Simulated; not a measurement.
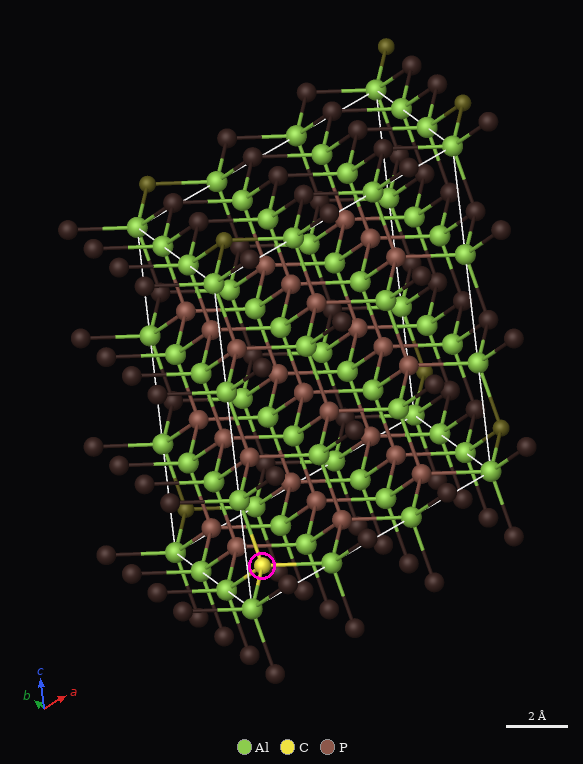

The crystal in a ball-and-stick representation, seen slightly off an axis. The box is the simulation cell; atoms on or close to its faces, edges and corners are drawn wherever they repeat. Bonds that leave the box are completed with the atoms at their other ends, in fainter colours.

Bonding distances used: Al–C up to 2.56 Å, Al–P up to 2.96 Å (cut-off distances).

The composition is Al₂₇P₂₆C.

What is P bonded to?

Answer. Four Al in a tetrahedral arrangement at about 2.4 Å.

What is the environment of the ringed atom?

Answer. It is the only carbon atom in the cell, bonded to four Al in a tetrahedral arrangement at about 2.4 Å.

What extended units do the bonds make?

Answer. The bonds build a three-dimensional framework.

How highly coordinated are the atoms?

Answer. Numbers of bonded neighbours, as drawn: Al 4.

Provenance: a structure as deposited in the Crystallography Open Database, repeated into a supercell with a point defect put in. Earlier steps of the study may have refined or changed the cell and positions. It was run through an electronic-structure code as a DFT input.

At this level of theory the cell isn't at rest (force components up to 1.8 eV/Å), so its distances can differ from those at equilibrium, the more so the softer the solid.

The run behind this (54 atoms in its input) took 59 s of wall time on one thread of Arm Neoverse V2, with a peak memory of 1.6 GiB. Launch command: `dft run input.yaml --threads 1 --pin off --max-ram 3072MiB --backend cpu --events-out ev --progress --plain --runs-dir out`. The host was shared, and the program was a development build.
